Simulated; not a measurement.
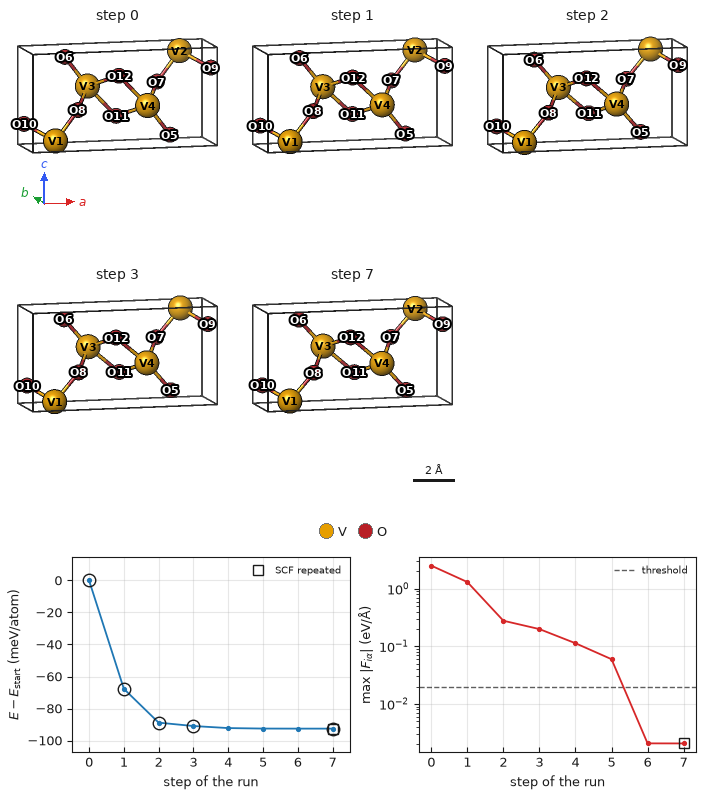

Frames of a relaxation of a crystal of VO2 (set up in Pnma), marked on the history of the run. The picture is a ball-and-stick view of the cell of the calculation, seen slightly off an axis.

The calculation used an electronic-structure code, DFT, PBE, plane-wave PAW, default files, scalar-relativistic. Settings: plane-wave cutoff 420 eV; k-point mesh 4 × 12 × 8; occupations fermi dirac; smearing width 0.05 eV; collinear spin; atoms relaxed in a fixed cell; force threshold 0.02 eV/Å; at most 60 steps.

What happens along the run?

Over 6 accepted moves (7 points after the start) the energy falls by 92.6 meV per atom. The largest force component goes from 2.5 to 0.0021 eV/Å. 1 step only repeated the SCF at the same geometry. The largest moves, 0.21 Å, are those of O9, O10, O11 and O12. O10 goes along [2 0 −3]. By element the largest moves are O 0.21 Å, V 0.07 Å. The cell doesn't change. Near-neighbour distances that change, for instance: V1–O10 2.024 → 1.883 Å, V1–O6 1.947 → 2.009 Å, V1–O8 1.885 → 1.839 Å, V1–O9 2.126 → 2.098 Å. Bond angles that change, for instance: O12–V3–O12 92.7° → 102.1°, V1–O10–V1 92.7° → 102.1°, O8–V3–O8 97.6° → 93.6°. The space group stays Pnma (No. 62). Cost: 3.7 min on 4 threads of Arm Neoverse V1 (shared host), peak memory 1.7 GiB. From step 0 to 1: O atoms move most (0.11 Å), energy −67.7 meV per atom. From step 1 to 2: O atoms move most (0.08 Å), energy −21.1 meV per atom. From step 2 to 3: O atoms move most (0.04 Å), energy −2.1 meV per atom. From step 3 to 7: V atoms move most (0.03 Å), energy −1.6 meV per atom.

```csv
step,"E − E(0), meV/atom","largest force component, eV/Å",note
0,0.00,2.5198,
1,-67.70,1.3081,
2,-88.82,0.2782,
3,-90.93,0.1991,
4,-92.21,0.1131,
5,-92.52,0.0597,
6,-92.56,0.0021,
7,-92.56,0.0021,"same geometry, SCF repeated"
```
